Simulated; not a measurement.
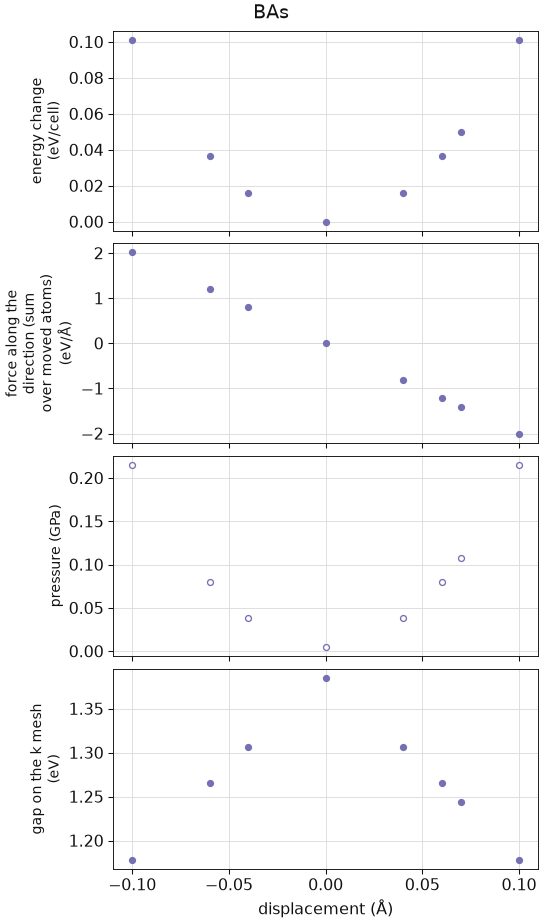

Plotted: energy change, force along the direction (sum over moved atoms), pressure and gap on the k mesh against displacement for BAs, space group F-43m (No. 216).

Structure:
```yaml
crystal:
  lattice:
    - [4.78383, 0.00000, 0.00000]
    - [0.00000, -4.78383, 0.00000]
    - [0.00000, 0.00000, -4.78383]
  atoms:
    - { symbol: B, position: [0.00000, 0.00000, 0.00000] }
    - { symbol: B, position: [0.50000, 0.50000, 0.00000] }
    - { symbol: B, position: [0.50000, 0.00000, 0.50000] }
    - { symbol: B, position: [0.00000, 0.50000, 0.50000] }
    - { symbol: As, position: [0.75000, 0.75000, 0.75000] }
    - { symbol: As, position: [0.25000, 0.25000, 0.75000] }
    - { symbol: As, position: [0.25000, 0.75000, 0.25000] }
    - { symbol: As, position: [0.75000, 0.25000, 0.25000] }
```

How it was computed, with an electronic-structure code: one atom of a crystal moved along a line, all else fixed, by plane-wave density functional theory with PAW datasets, free energies less that of the undisturbed cell, pressure positive in compression; scalar-relativistic. Level: r2SCAN, no spin polarisation.

wave cutoff 500 eV; k mesh 6×6×6; occupations Gaussian; smearing width 0.05 eV; k shift (0, 0, 0) (mesh steps); start relaxed; moved atom 5; direction (0, 1, 0) (Cartesian unit vector).

The points at displacement −0.08, −0.04, 0.02, 0.06 and 0.1 follow from computed ones by symmetry.

The points at displacement −0.08 Å, −0.02 Å, 0.02 Å, 0.08 Å and 0.09 Å are left out of the plot. What values does the calculation give there?

```tsv
displacement (Å)	energy change (eV/cell)	force along the direction (sum over moved atoms) (eV/Å)	pressure (GPa)	gap on the k mesh (eV)
-0.08	0.0648	1.62	0.139	1.222
-0.02	0.0041	0.41	0.013	1.346
0.02	0.0041	-0.41	0.013	1.346
0.08	0.0648	-1.62	0.139	1.222
0.09	0.0820	-1.82	0.175	1.200
```

Time and hardware: 8 of the runs behind this (r2SCAN single point; inputs of 8 atoms) needed 20 s to 1.7 min of wall time each (median 65 s), on one thread of Intel Xeon at 2.5 GHz (Skylake/Cascade Lake). Launch command: `dft run input.yaml --threads 1 --pin off --max-ram 2560MiB --backend cpu --events-out ev --progress --plain --runs-dir out`. The hosts were shared, so the times are rough. The program was a development build.
